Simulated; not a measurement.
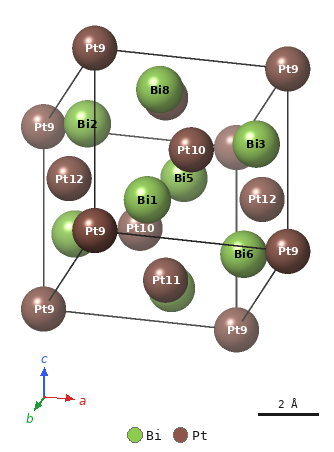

A crystal of Bi2Pt (built on the database_205 type) (coarse preliminary run), before the relaxation. The picture is a spheres-only view of the cell of the calculation, seen from a free direction.

Case: structure reported for this formula (Pa-3, No. 205).

These are results of an electronic-structure code, DFT PBE, scalar-relativistic, plane waves, PAW, not measurements.

Input
```yaml
crystal:
  lattice:
    - [6.7014, 0.0, 0.0]
    - [0.0, 6.7014, 0.0]
    - [0.0, 0.0, 6.7014]
  atoms:
    - { symbol: Bi, position: [0.371, 0.371, 0.371] }
    - { symbol: Bi, position: [0.129, 0.629, 0.871] }
    - { symbol: Bi, position: [0.871, 0.129, 0.629] }
    - { symbol: Bi, position: [0.629, 0.871, 0.129] }
    - { symbol: Bi, position: [0.629, 0.629, 0.629] }
    - { symbol: Bi, position: [0.871, 0.371, 0.129] }
    - { symbol: Bi, position: [0.129, 0.871, 0.371] }
    - { symbol: Bi, position: [0.371, 0.129, 0.871] }
    - { symbol: Pt, position: [0.0, 0.0, 0.0] }
    - { symbol: Pt, position: [0.5, 0.0, 0.5] }
    - { symbol: Pt, position: [0.5, 0.5, 0.0] }
    - { symbol: Pt, position: [0.0, 0.5, 0.5] }
basis:
  ecutwfc: 420
kpoints:
  mp_grid: { grid: [4, 4, 4] }
hamiltonian:
  xc: pbe
scf:
  occupations: { method: gaussian, width: 0.1 }
  lower_state_search: "off"
output:
  forces: true
  stress: true
  eigenvalues: true
relax:
  adjacent_minimum: "off"
  f_tol: 0.04
  max_steps: 70
  cell: { stress_tol: 0.4 }
```

Run as
```bash
dft run input.yaml --threads 1 --pin off --max-ram 2560MiB --backend cpu --events-out ev --progress --plain --runs-dir out
```

> Where does the relaxation end?

Over 2 accepted moves (4 points after the start) the energy falls by 0.269 eV per cell of the calculation. Largest force component: 0.06 eV/Å at the start, 0.004 eV/Å at the end. Pressure: 5.29 GPa at the start and −0.06 GPa at the end. The line search rejected the trial step at point 1 of the run, counted from 0. At 1 point the geometry stayed and the basis and grid were re-selected for the new cell (energy shift of 4.7 meV per cell of the calculation at most each time). The largest moves relative to the cell, 0.007 Å, are those of 8 atoms (Bi1, Bi2, Bi3, Bi4 and others). Bi5 goes along [1 1 1]. Pt stays in place. The drawn cell changes as follows: a = b = c 6.701 → 6.827 Å (+1.9 %); the volume changes by +5.7 %. Some distances before and after: Bi1–Bi5 2.995 → 3.065 Å, Bi1–Pt10 2.771 → 2.822 Å. The space group stays Pa-3 (No. 205).

After the run, drawn alike:

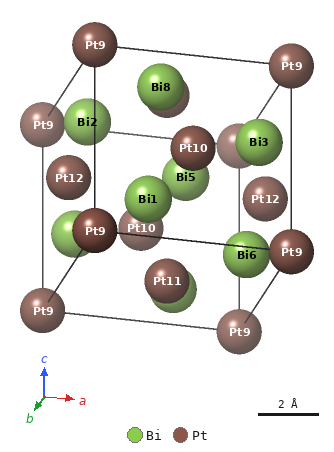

Run time: the PBE cell relaxation behind this (12 atoms in its input) took 2.5 min of wall time on one thread of Arm Neoverse V1, with a peak memory of 0.72 GiB. The host was shared with other jobs. The program was a development build.
